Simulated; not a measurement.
GaP

Input file:

```
crystal:
  lattice:
    - [1.9430151755, 1.1218003346, 6.4308101003]
    - [-1.9430151755, 1.1218003346, 6.4308101003]
    - [0.0, -2.2436006692, 6.4308101003]
  atoms:
    - { symbol: Ga, position: [0.435372, 0.435372, 0.435372] }
    - { symbol: Ga, position: [0.564628, 0.564628, 0.564628] }
    - { symbol: P, position: [0.057389, 0.057389, 0.057389] }
    - { symbol: P, position: [0.942611, 0.942611, 0.942611] }
basis:
  ecutwfc: 420
kpoints:
  mp_grid: { grid: [12, 12, 12] }
hamiltonian:
  xc: pbe
scf:
  occupations: { method: gaussian, width: 0.02 }
output:
  forces: true
  stress: true
  eigenvalues: true
  populations: true
  write_density: true
  write_potential: true
  elf: true
  volumetric_format: npy
```

Run with:

```sh
dft run input.yaml --threads 1 --pin off --max-ram 2560MiB --backend cpu --events-out ev --progress --plain --runs-dir out
```

Below, planes, directions and counts refer to the conventional cell (a = 3.89 Å, b = 3.89 Å, c = 19.29 Å, α = 90.00°, β = 90.00°, γ = 120.00°).

Space group R-3m; a cell that goes back to a database of computed crystals (as listed there, or changed since), not necessarily the ambient phase.

Theory: DFT PBE, scalar-relativistic, plane waves, PAW.

Question: What can the converged valence pseudo-density and electron localisation function tell about the bonding?

Answer: P–P (2.21 Å): ρ is about 0.75 e/Å³ halfway; the ELF peaks at about 0.90 between the atoms; a covalent bond.
Ga–Ga (2.49 Å): the density is about 0.42 e/Å³ at the midpoint; the ELF peaks at about 0.70 between the atoms.

Question: Does the calculation make it a metal, or give it a gap?

Answer: It is gapped, with a Kohn–Sham gap of 0.83 eV on the k-point mesh, an upper bound to the gap of this method.

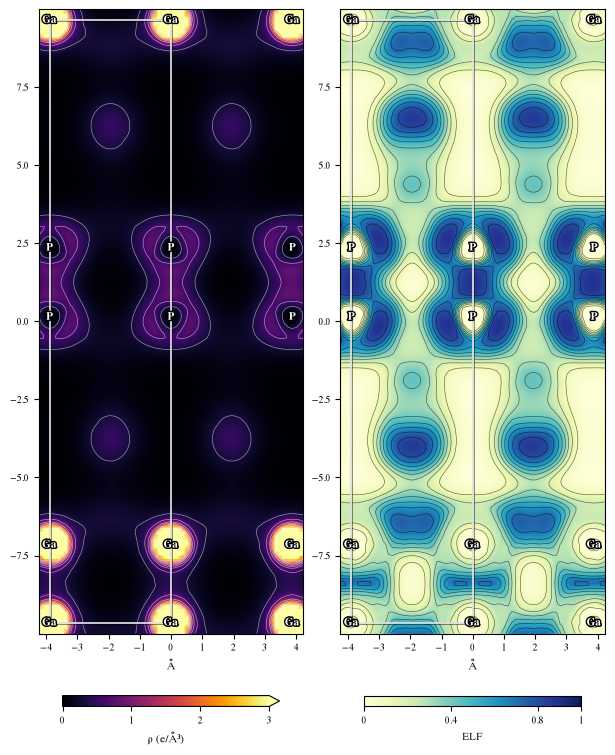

Computed valence pseudo-density and electron localisation function on the (100) plane of the conventional cell, in this order. 

In a PAW calculation such maps are meaningful between the atoms, not at the nuclei.

Time and hardware: a run of the PBE single point behind this (4 atoms in its input) took 16 s on one thread of Intel Xeon Platinum 8488C (Sapphire Rapids), with a peak memory of 0.59 GiB. The host was shared, so the time is rough. The program was a development build.
